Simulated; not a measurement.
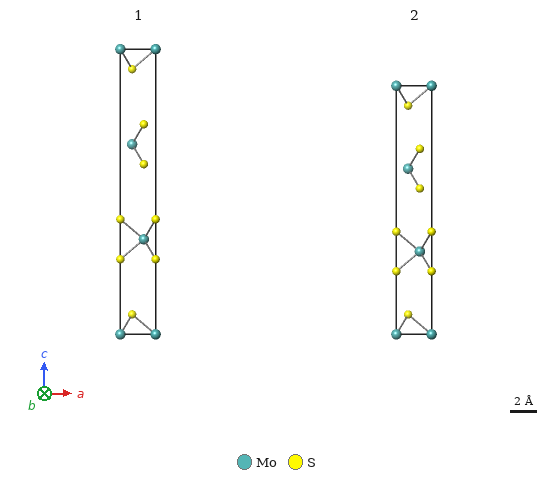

Two geometries of solid MoS2 (set up in R3m), drawn at one scale. One is the start of a relaxation, the other its converged end. Style: ball-and-stick. Shown: the conventional cell (3 times the calculation's cell), along the b axis. Lengths and directions refer to the drawn axes.

Method: DFT PBE, scalar-relativistic, plane waves, PAW. (plane-wave cutoff 420 eV; k-point mesh 12 × 12 × 12; occupations gaussian; smearing width 0.02 eV; no spin polarisation; cell and atoms relaxed; force threshold 0.005 eV/Å; at most 80 steps)

> Which one is relaxed?

Structure 1 is the relaxed one. The energy falls by 17.4 meV per cell of the calculation in 10 accepted moves (12 points after the start). The largest force component goes from 0.16 to 0.00071 eV/Å. The pressure goes from 1.36 to 0.00 GPa. The SCF was repeated twice at an unchanged geometry on a basis and grid sized afresh for the cell, which shifted the energy by 1.4 meV per cell of the calculation at most. The largest moves relative to the cell, 0.22 Å, are those of S atoms. Mo stays in place. The drawn cell changes as follows: a = b 3.184 → 3.185 Å (0.0 %), c 19.446 → 22.315 Å (+14.8 %); the volume changes by +14.8 %. Near-neighbour distances that change, for instance: Mo–S 2.406 → 2.413 Å. The space group stays R3m (No. 160).

Timing: a run of the PBE cell relaxation behind this (3 atoms in its input) took 4.6 min on one thread of Intel Xeon Platinum 8488C (Sapphire Rapids), with a peak memory of 0.58 GiB. Launch command: `dft run input.yaml --threads 1 --pin off --max-ram 2560MiB --backend cpu --events-out ev --progress --plain --runs-dir out`. The host was shared, so the time is rough. The program was a development build.
